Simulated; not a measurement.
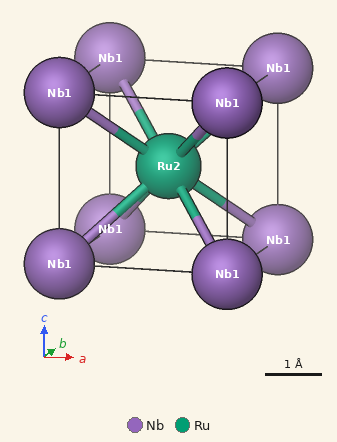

Fig. 1: The structure (ball-and-stick view of the cell of the calculation, seen slightly off an axis; atoms are numbered from 1 in the order of the input). An atom can appear more than once, as a periodic image.

**What a change does: single-point calculation on NbRu**

System: NbRu (Pm-3m, 2 atoms in the cell).
Method of run 1: DFT, r2SCAN, PAW with the program's default frozen-core files, scalar-relativistic; levels and slopes on a fine mesh, independent-particle optical spectra, no spin polarisation.

The structure derives from an entry of the Crystallography Open Database. Text and figures count atoms from 1; the logs count them from 0 in places.

## Input file, run 1
```yaml
crystal:
  lattice:
    - [3.16041554954, 0.0, 0.0]
    - [0.0, 3.16041554954, 0.0]
    - [0.0, 0.0, 3.16041554954]
  atoms:
    - { symbol: Nb, position: [0.0, 0.0, 0.0] }
    - { symbol: Ru, position: [0.5, 0.5, 0.5] }
kpoints:
  mp_grid: { grid: [10, 10, 10] }
scf:
  occupations: { method: fermi_dirac, width: 0.1 }
hamiltonian:
  xc: r2scan
  pseudopotentials: { kind: paw }
output:
  forces: true
  stress: true
  eigenvalues: true
  eigenstates:
    nscf_kmesh: { grid: [16, 16, 16] }
    de_dk: true
    e_range: [-14, 14]
  optics:
    e_range: [0, 30]
    de: 0.2
    sigma: 0.1
    bands: { spectra_wanted_up_to: 30 }
    nscf_kmesh: { grid: [16, 16, 16] }
    drude_damping: 0.1
checkpoint:
  write: ck
  write_wavefunctions: false
```

Command:
```bash
dft run input.yaml --threads 1 --pin off --max-ram 3072MiB --backend cpu --events-out ev --progress --plain --runs-dir out
```

Hardware: 1 thread of AMD EPYC (Zen 5), 32 GiB of memory available, shared host.

## Output, shortened to warnings, some set-up lines, iterations and results (run 1)
```
Basis set: ecut = 500 eV, 799 PW (Γ), exchange–correlation on 96×96×96 points (64 copies of the dense FFT grid, shifted against one another)
Symmetry: 48 space group operations
k-points: 56 of 1000
Initial density: superposition of atomic densities (neutral atoms: chi_scale 0, normalization atom), corrected by the library's trained network
[...]
SCF iter   1: F=—  HF=-10454.799373 eV  |F-HF|=—  |Δ(HF+E_count)|=         —  Δρ=1.58e-2  dr2=1.37e-1  dr2_τ=2.93e-2  ethr=1.77e-3  ⟨swp⟩=4.8  Hψ=4591  notcnv=0
SCF iter   2: F=—  HF=-10454.792240 eV  |F-HF|=—  |Δ(HF+E_count)|=   7.13e-3  Δρ=1.33e-2  dr2=5.83e-2  dr2_τ=1.66e-2  ethr=4.71e-4  ⟨swp⟩=1.9  Hψ=1622  notcnv=0
SCF iter   3: F=—  HF=-10454.788515 eV  |F-HF|=—  |Δ(HF+E_count)|=   3.73e-3  Δρ=4.86e-3  dr2=8.38e-3  dr2_τ=6.87e-4  ethr=2.01e-4  ⟨swp⟩=2.3  Hψ=1516  notcnv=0
SCF iter   4: F=—  HF=-10454.788227 eV  |F-HF|=—  |Δ(HF+E_count)|=   2.88e-4  Δρ=1.87e-3  dr2=3.10e-4  dr2_τ=4.12e-5  ethr=2.89e-5  ⟨swp⟩=1.0  Hψ=1065  notcnv=0
SCF iter   5: F=—  HF=-10454.788427 eV  |F-HF|=—  |Δ(HF+E_count)|=   2.00e-4  Δρ=3.67e-4  dr2=1.40e-5  dr2_τ=1.05e-6  ethr=1.07e-6  ⟨swp⟩=2.8  Hψ=1906  notcnv=0
SCF iter   6: F=—  HF=-10454.788436 eV  |F-HF|=—  |Δ(HF+E_count)|=   9.65e-6  Δρ=4.01e-5  dr2=2.03e-7  dr2_τ=5.83e-8  ethr=4.83e-8  ⟨swp⟩=2.4  Hψ=1698  notcnv=0
SCF iter   7: F=—  HF=-10454.788436 eV  |F-HF|=—  |Δ(HF+E_count)|=   5.20e-7  Δρ=4.74e-6  dr2=3.37e-9  dr2_τ=2.94e-10  ethr=7.02e-10  ⟨swp⟩=2.5  Hψ=1979  notcnv=0
SCF iter   8: F=—  HF=-10454.788436 eV  |F-HF|=—  |Δ(HF+E_count)|=   1.94e-9  Δρ=6.45e-7  dr2=1.33e-10  dr2_τ=9.98e-12  ethr=1.16e-11  ⟨swp⟩=2.0  Hψ=1574  notcnv=0
SCF iter   9: F=-10454.788436 eV  HF=-10454.788436 eV  |F-HF|=5.46e-12  |Δ(HF+E_count)|=  7.28e-12  Δρ=3.90e-8  dr2=4.97e-13  dr2_τ=6.09e-14  ethr=1.00e-12  ⟨swp⟩=5.6  …
SCF 1 converged in 9 iterations: F = -10454.788436 eV  dr2 = 4.97e-13
NSCF: frozen V_eff on 165 k-points
Optics k sum: 0 of 165 k-points
Optics k sum: 9 of 165 k-points
Optics k sum: 17 of 165 k-points
Optics k sum: 25 of 165 k-points
Optics k sum: 33 of 165 k-points
Optics k sum: 42 of 165 k-points
Optics k sum: 50 of 165 k-points
Optics k sum: 58 of 165 k-points
Optics k sum: 66 of 165 k-points
Optics k sum: 75 of 165 k-points
Optics k sum: 83 of 165 k-points
Optics k sum: 91 of 165 k-points
Optics k sum: 99 of 165 k-points
Optics k sum: 108 of 165 k-points
Optics k sum: 116 of 165 k-points
Optics k sum: 124 of 165 k-points
Optics k sum: 132 of 165 k-points
Optics k sum: 141 of 165 k-points
Optics k sum: 149 of 165 k-points
Optics k sum: 157 of 165 k-points
Optics k sum: 165 of 165 k-points
Optics k sum: 0 of 165 k-points
Optics k sum: 9 of 165 k-points
Optics k sum: 17 of 165 k-points
Optics k sum: 25 of 165 k-points
Optics k sum: 33 of 165 k-points
Optics k sum: 42 of 165 k-points
Optics k sum: 50 of 165 k-points
Optics k sum: 58 of 165 k-points
Optics k sum: 66 of 165 k-points
Optics k sum: 75 of 165 k-points
Optics k sum: 83 of 165 k-points
Optics k sum: 91 of 165 k-points
Optics k sum: 99 of 165 k-points
Optics k sum: 108 of 165 k-points
Optics k sum: 116 of 165 k-points
Optics k sum: 124 of 165 k-points
Optics k sum: 132 of 165 k-points
Optics k sum: 141 of 165 k-points
Optics k sum: 149 of 165 k-points
Optics k sum: 157 of 165 k-points
Optics k sum: 165 of 165 k-points
Optics k sum: 0 of 165 k-points
Optics k sum: 9 of 165 k-points
Optics k sum: 17 of 165 k-points
Optics k sum: 25 of 165 k-points
Optics k sum: 33 of 165 k-points
Optics k sum: 42 of 165 k-points
Optics k sum: 50 of 165 k-points
Optics k sum: 58 of 165 k-points
Optics k sum: 66 of 165 k-points
Optics k sum: 75 of 165 k-points
Optics k sum: 83 of 165 k-points
Optics k sum: 91 of 165 k-points
Optics k sum: 99 of 165 k-points
Optics k sum: 108 of 165 k-points
Optics k sum: 116 of 165 k-points
Optics k sum: 124 of 165 k-points
Optics k sum: 132 of 165 k-points
Optics k sum: 141 of 165 k-points
Optics k sum: 149 of 165 k-points
Optics k sum: 157 of 165 k-points
Optics k sum: 165 of 165 k-points
NSCF: frozen V_eff on 165 k-points
[...]
```

For run 2 the input was changed thus:
```diff
-  mp_grid: { grid: [10, 10, 10] }
+  mp_grid: { grid: [15, 15, 15] }
+  mixing: { algorithm: msr1, beta: 0.5, ndim: 16 }
+magnetization:
+  spin_polarized: true
```

Predict how the results change.

With the same functional and potentials, run 2 lies 4.9 meV per atom lower (other lines of the input change too). The pressure goes from −0.01 to 0.71 GPa. With spin allowed, the absolute moment of the cell comes to 0.50 μB. No starting moments were typed, and not all magnetic orders were tried. The irreducible k-points go from 56 to 120. On the same kind of shared host run 2 took about 2.3 times as long.

## Output, shortened to warnings, some set-up lines, iterations and results (run 2)
```
Basis set: ecut = 500 eV, 799 PW (Γ), exchange–correlation on 96×96×96 points (64 copies of the dense FFT grid, shifted against one another)
Symmetry: 48 space group operations
k-points: 120 of 3375
Initial density: superposition of atomic densities (chi_scale 0.1, normalization cell, long waves kept (reshape's long-wave potential 0.00 eV rms))
[...]
SCF iter   1: F=—  HF=-10456.258358 eV  |F-HF|=—  |Δ(HF+E_count)|=         —  Δρ=7.93e-2 (↑7.93e-2 ↓7.93e-2)  dr2=9.93e0  dr2_τ=1.08e-1  dr2_m=0.00e0  M=0.000 μB ∫|m|=0.000 …
SCF iter   2: F=—  HF=-10455.004287 eV  |F-HF|=—  |Δ(HF+E_count)|=    1.25e0  Δρ=3.69e-2 (↑3.69e-2 ↓3.69e-2)  dr2=3.21e0  dr2_τ=1.92e-1  dr2_m=0.00e0  M=0.000 μB ∫|m|=0.000 …
SCF iter   3: F=—  HF=-10454.962874 eV  |F-HF|=—  |Δ(HF+E_count)|=   4.14e-2  Δρ=3.39e-2 (↑3.39e-2 ↓3.39e-2)  dr2=2.22e0  dr2_τ=5.74e-2  dr2_m=0.00e0  M=0.000 μB ∫|m|=0.000 …
SCF iter   4: F=—  HF=-10452.668340 eV  |F-HF|=—  |Δ(HF+E_count)|=    2.29e0  Δρ=6.30e-2 (↑5.98e-2 ↓6.30e-2)  dr2=3.28e-1  dr2_τ=1.32e-1  dr2_m=1.04e0  M=2.616 μB ∫|m|=2.616 …
SCF iter   5: F=—  HF=-10454.459867 eV  |F-HF|=—  |Δ(HF+E_count)|=         —  Δρ=3.69e-2 (↑3.69e-2 ↓3.26e-2)  dr2=7.67e-2  dr2_τ=4.67e-2  dr2_m=3.32e-1  M=0.984 μB ∫|m|=0.991 …
[... 10 lines ...]
SCF iter  16: F=—  HF=-10454.798335 eV  |F-HF|=—  |Δ(HF+E_count)|=   3.74e-8  Δρ=6.47e-6 (↑6.47e-6 ↓3.61e-6)  dr2=7.50e-9  dr2_τ=6.48e-10  dr2_m=7.00e-9  M=0.439 μB …
SCF iter  17: F=—  HF=-10454.798335 eV  |F-HF|=—  |Δ(HF+E_count)|=   2.46e-8  Δρ=1.78e-6 (↑1.78e-6 ↓1.38e-6)  dr2=1.60e-10  dr2_τ=5.39e-11  dr2_m=6.61e-10  M=0.439 μB …
SCF iter  18: F=—  HF=-10454.798335 eV  |F-HF|=—  |Δ(HF+E_count)|=   2.54e-9  Δρ=2.46e-7 (↑2.46e-7 ↓2.10e-7)  dr2=2.02e-12  dr2_τ=1.26e-12  dr2_m=1.38e-11  M=0.439 μB …
SCF iter  19: F=-10454.798335 eV  HF=-10454.798335 eV  |F-HF|=3.64e-12  |Δ(HF+E_count)|=  3.64e-11  Δρ=6.13e-8 (↑6.13e-8 ↓5.11e-8)  dr2=4.52e-12  dr2_τ=1.01e-13  …
SCF 1 converged in 19 iterations: F = -10454.798335 eV  dr2 = 4.52e-12
NSCF: frozen V_eff on 165 k-points
Optics k sum: 0 of 165 k-points
Optics k sum: 9 of 165 k-points
Optics k sum: 17 of 165 k-points
Optics k sum: 25 of 165 k-points
Optics k sum: 33 of 165 k-points
Optics k sum: 42 of 165 k-points
Optics k sum: 50 of 165 k-points
Optics k sum: 58 of 165 k-points
Optics k sum: 66 of 165 k-points
Optics k sum: 75 of 165 k-points
Optics k sum: 83 of 165 k-points
Optics k sum: 91 of 165 k-points
Optics k sum: 99 of 165 k-points
Optics k sum: 108 of 165 k-points
Optics k sum: 116 of 165 k-points
Optics k sum: 124 of 165 k-points
Optics k sum: 132 of 165 k-points
Optics k sum: 141 of 165 k-points
Optics k sum: 149 of 165 k-points
Optics k sum: 157 of 165 k-points
Optics k sum: 165 of 165 k-points
Optics k sum: 0 of 165 k-points
Optics k sum: 9 of 165 k-points
Optics k sum: 17 of 165 k-points
Optics k sum: 25 of 165 k-points
Optics k sum: 33 of 165 k-points
Optics k sum: 42 of 165 k-points
Optics k sum: 50 of 165 k-points
Optics k sum: 58 of 165 k-points
Optics k sum: 66 of 165 k-points
Optics k sum: 75 of 165 k-points
Optics k sum: 83 of 165 k-points
Optics k sum: 91 of 165 k-points
Optics k sum: 99 of 165 k-points
Optics k sum: 108 of 165 k-points
Optics k sum: 116 of 165 k-points
Optics k sum: 124 of 165 k-points
Optics k sum: 132 of 165 k-points
Optics k sum: 141 of 165 k-points
Optics k sum: 149 of 165 k-points
Optics k sum: 157 of 165 k-points
Optics k sum: 165 of 165 k-points
Optics k sum: 0 of 165 k-points
Optics k sum: 9 of 165 k-points
Optics k sum: 17 of 165 k-points
Optics k sum: 25 of 165 k-points
Optics k sum: 33 of 165 k-points
Optics k sum: 42 of 165 k-points
Optics k sum: 50 of 165 k-points
Optics k sum: 58 of 165 k-points
Optics k sum: 66 of 165 k-points
Optics k sum: 75 of 165 k-points
Optics k sum: 83 of 165 k-points
Optics k sum: 91 of 165 k-points
Optics k sum: 99 of 165 k-points
Optics k sum: 108 of 165 k-points
Optics k sum: 116 of 165 k-points
Optics k sum: 124 of 165 k-points
Optics k sum: 132 of 165 k-points
Optics k sum: 141 of 165 k-points
Optics k sum: 149 of 165 k-points
Optics k sum: 157 of 165 k-points
Optics k sum: 165 of 165 k-points
NSCF: frozen V_eff on 165 k-points
[...]
```

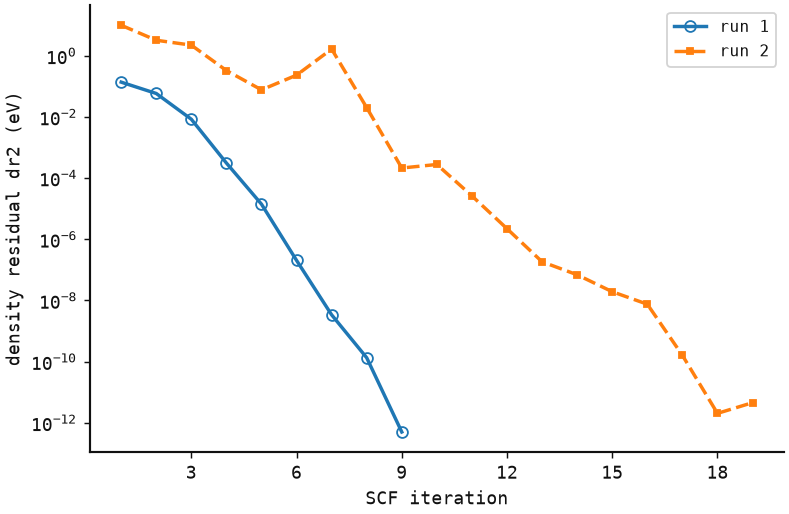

Fig. 2: Convergence of the two runs: density residual dr2 against the SCF iteration. Run 1 takes 9 iterations in all, and run 2 takes 19.

## The two runs side by side

| quantity | run 1 | run 2 |
| --- | --- | --- |
| outcome | converged | converged |
| free energy per atom (eV) | −5227.3942 | −5227.3992 |
| energy per atom, smearing taken to zero (eV) | −5227.3706 | −5227.3797 |
| pressure (GPa) | −0.01 | 0.71 |
| largest force (eV/Å) | 0.000 | 0.000 |
| irreducible k-points | 56 | 120 |
| plane waves at Γ | 799 | 799 |
| net moment of the cell (μB) | – | 0.44 |
| absolute moment of the cell (μB) | – | 0.50 |
| wall time (shared host) | 67 s | 2.6 min |

For run 1: Warnings: the optical spectrum is taken on partly filled bands. For run 2: Warnings: spin is on but no starting moments are given; the optical spectrum is taken on partly filled bands.
